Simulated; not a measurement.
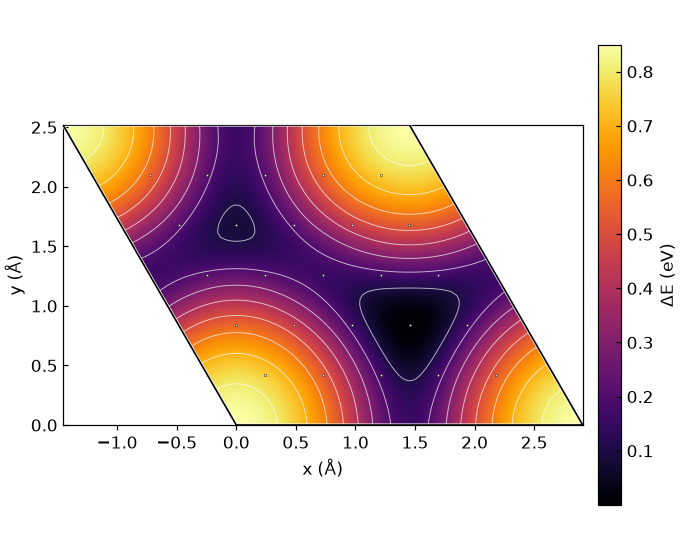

Cl on a Ti(111) slab cut from the Fm-3m phase, its upper half relaxed before the scan (12 atoms of substrate and one adsorbate in a 2 × 2 cell). 
- Cl is moved over the surface cell; relaxed at each place: the height of the adsorbate's atoms; substrate rigid; the origin of the map has the adsorbate above Ti9.
- Places are given modulo a cell vector. The map is drawn in real space over the plane of the surface.
- Grid: 6 × 6 points; 10 points were computed and 26 follow by symmetry.
- Places are given in fractions of the 1 × 1 surface cell.
- Energies: eV, counted from the lowest grid point.
- Theory: DFT PBE, scalar-relativistic, plane waves, PAW. Settings: cutoff 420 eV, k-mesh 6×6×1, gaussian smearing 0.1 eV, no spin polarisation.

The picture shows a smooth colour map with a few white contour lines, dots at the grid points, the outline of one cell of the plane. Between grid points the surface is interpolated.

The lowest grid point is at a threefold hollow over a third-layer Ti atom, (4/6, 2/6) of the cell vectors. A higher local minimum lies near a threefold hollow over a second-layer Ti atom, (2/6, 4/6) of the cell vectors (0.09 eV above the lowest at that grid point). The highest grid point, the top site over a surface Ti atom, (0/6, 0/6) of the cell vectors, lies 0.85 eV above the lowest. On the interpolated surface the easiest way out of the lowest well to the well at a threefold hollow over a second-layer Ti atom, (2/6, 4/6) of the cell vectors passes a barrier of about 0.16 eV. At the lowest point the adsorbate has 3 Ti at 2.49 Å as nearest neighbours, at the highest 1 Ti at 2.27 Å. Its relaxed height above the top atom is 1.84 Å at the lowest and 2.27 Å at the highest point.

The system is changed to Cl on an Al(111) slab cut from the Fm-3m phase, its upper half relaxed before the scan (12 atoms of substrate and one adsorbate in a 2 × 2 cell); all else is set up alike.

Q: What does this change do to the map?

A: The minimum (interpolated where it lies between grid points) moves from a threefold hollow over a third-layer Ti atom, (4/6, 2/6) of the cell vectors to the top site over a surface Al atom, (0/6, 0/6) of the cell vectors. The highest place moves from the top site over a surface Ti atom, (0/6, 0/6) of the cell vectors to a threefold hollow over a second-layer Al atom, (2/6, 4/6) of the cell vectors. The span from the lowest to the highest grid point shrinks from 0.85 to 0.15 eV. The easiest pass out of the lowest well goes from about 0.16 to about 0.075 eV on the interpolated surfaces. In the new map: at the lowest point the adsorbate has 1 Al at 2.24 Å as nearest neighbours, at the highest 3 Al at 2.67 Å. Its relaxed height above the top atom is 2.24 Å at the lowest and 2.10 Å at the highest point.

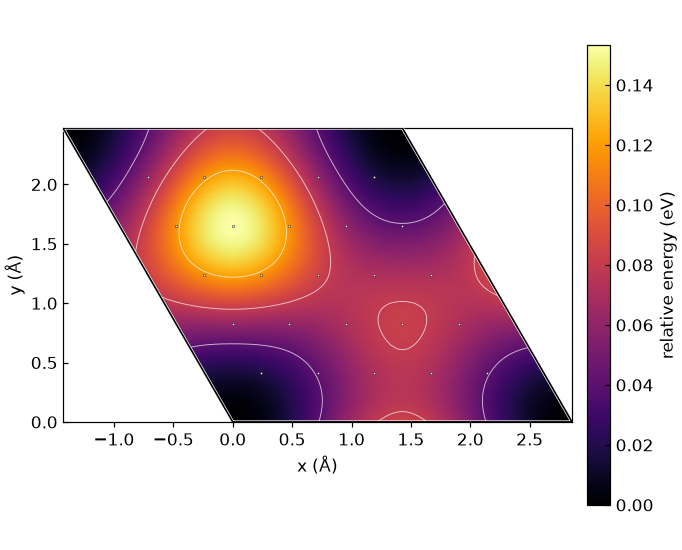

The map after the change, on a colour scale of its own. In the figure: a smooth colour map with a few white contour lines, dots at the grid points, the outline of one cell of the plane. Between grid points the surface is interpolated.

PAW datasets: the set soft_1.

Timing: of two timed runs behind this (inputs of 13 atoms), the shorter took 3.7 min of wall time and the longer 9.1 min, on 2 to 4 threads of Arm Neoverse V2 or Intel Xeon 6975P-C (Granite Rapids). Launch command of the longer: `dft run input.yaml --threads 2 --pin off --max-ram 6144MiB --backend cpu --events-out ev --progress --plain --runs-dir out`. The hosts were shared, and the program was a development build.
